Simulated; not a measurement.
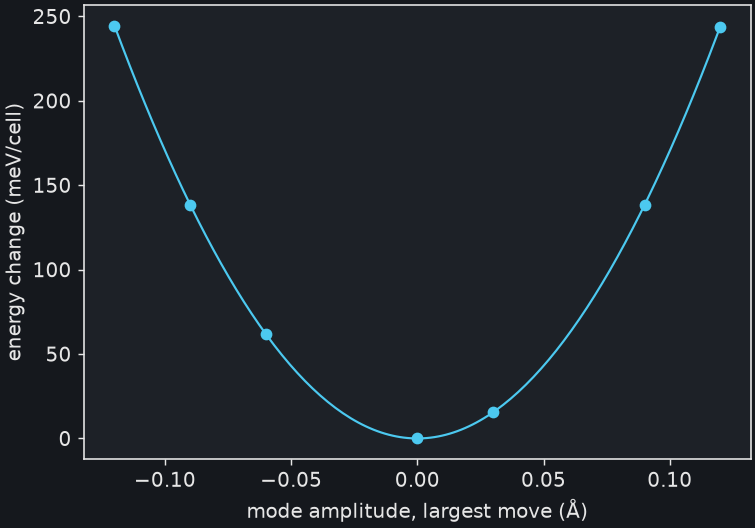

Plotted: energy change against mode amplitude for InSe, space group R3m (No. 160).

Starting cell:
```yaml
crystal:
  lattice:
    - [2.00439, 1.15723, 8.42919]
    - [-2.00439, 1.15723, 8.42919]
    - [0.00000, -2.31447, 8.42919]
  atoms:
    - { symbol: In, position: [0.00119, 0.00119, 0.00119] }
    - { symbol: In, position: [0.11100, 0.11100, 0.11100] }
    - { symbol: Se, position: [0.61735, 0.61735, 0.61735] }
    - { symbol: Se, position: [0.82816, 0.82816, 0.82816] }
```

Displacement pattern for amplitude 1 (x, y, z for each atom, in the order of the cell):
```
atom     x     y      z
 In1  0.00  0.00  -0.70
 In2  0.00  0.00  -0.67
 Se3  0.00  0.00   1.00
 Se4  0.00  0.00   0.99
```

Computed with an electronic-structure code: a normal mode of the cell frozen into a crystal at growing amplitude, by plane-wave density functional theory with PAW datasets, free energies less that of the undisturbed cell, pressure positive in compression; scalar-relativistic. Level: PBEsol, no spin polarisation.

- wave cutoff: 420 eV
- k mesh: 12×12×12
- occupations: Gaussian
- smearing width: 0.03 eV
- k shift: (0, 0, 0) (mesh steps)
- start: relaxed

From this curve and the settings, what does the calculation give for the force along the mode, pressure and gap on the k mesh at the same points?

The force along the mode falls from 4.01 eV/Å at mode amplitude −0.12 Å to −4.00 eV/Å at 0.12 Å, and changes sign near 0.00 Å. The pressure goes from 0.351 GPa at mode amplitude −0.12 Å to 0.418 GPa at 0.12 Å, not monotonically, with a low of −0.001 GPa at 0.00 Å. The gap on the k mesh stays open and runs from 0.231 eV at mode amplitude −0.12 Å to 0.160 eV at 0.12 Å, with its largest value, 0.370 eV, at 0.00 Å.

| mode amplitude, largest move (Å) | force along the mode (eV/Å) | pressure (GPa) | gap on the k mesh (eV) |
| --- | --- | --- | --- |
| −0.12 | 4.01 | 0.351 | 0.231 |
| −0.09 | 3.05 | 0.192 | 0.285 |
| −0.06 | 2.05 | 0.079 | 0.333 |
| 0.00 | 0.00 | −0.001 | 0.370 |
| 0.03 | −1.03 | 0.032 | 0.351 |
| 0.09 | −3.04 | 0.242 | 0.242 |
| 0.12 | −4.00 | 0.418 | 0.160 |

Time and hardware: 7 of the runs behind this (PBEsol single point; inputs of 4 atoms) needed 14 to 22 s of wall time each (median 16 s), on 2 threads of Intel Xeon 6975P-C (Granite Rapids). Launch command: `dft run input.yaml --threads 2 --pin off --max-ram 5120MiB --backend cpu --events-out ev --progress --plain --runs-dir out`. The hosts were shared with other jobs. The program was a development build.
